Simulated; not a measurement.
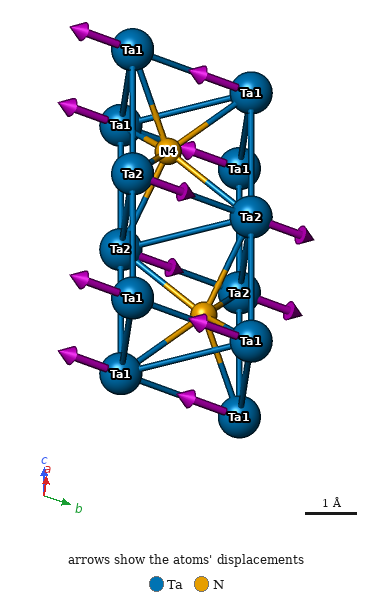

The lowest optical mode of a crystal of TaN relaxed at 3 GPa, space group P6₃/mmc (No. 194), at the zone centre. The purple arrows are the displacements of the atoms (eigenvector over the root of the mass), of arbitrary overall length and sign. A ball-and-stick model of the cell of the calculation, seen from a free direction.

Level of theory: DFT PBEsol, scalar-relativistic, plane waves, PAW. Settings: plane-wave cutoff 420 eV; k-point mesh 18 × 18 × 8; occupations fermi dirac; smearing width 0.15 eV; target pressure 3 GPa; no spin polarisation.

The frequencies depend somewhat on the k-mesh and the smearing.

Question: Is this crystal at a minimum with respect to the drawn distortion?

Answer: Yes: this softest mode has a real frequency, and so have all others here. That speaks for this wave vector alone: the rest of the zone isn't judged here. This is the E₂u mode (doubly degenerate; one member of the set is drawn) at 18.5 meV, the lowest optical level, silent by symmetry (neither infrared- nor Raman-active). The N atoms stay at rest; atoms of one kind move against one another, with no net shift of their sublattice.

The PBEsol phonon run behind this took 5 min of wall time on one thread of Intel Xeon Platinum 8259CL (Skylake/Cascade Lake), with a peak memory of 2.1 GiB. The command was `dft run input.yaml --threads 1 --pin off --max-ram 3072MiB --backend cpu --events-out ev --progress --plain --runs-dir out`. The host was shared, so the time is rough. The program was a development build.
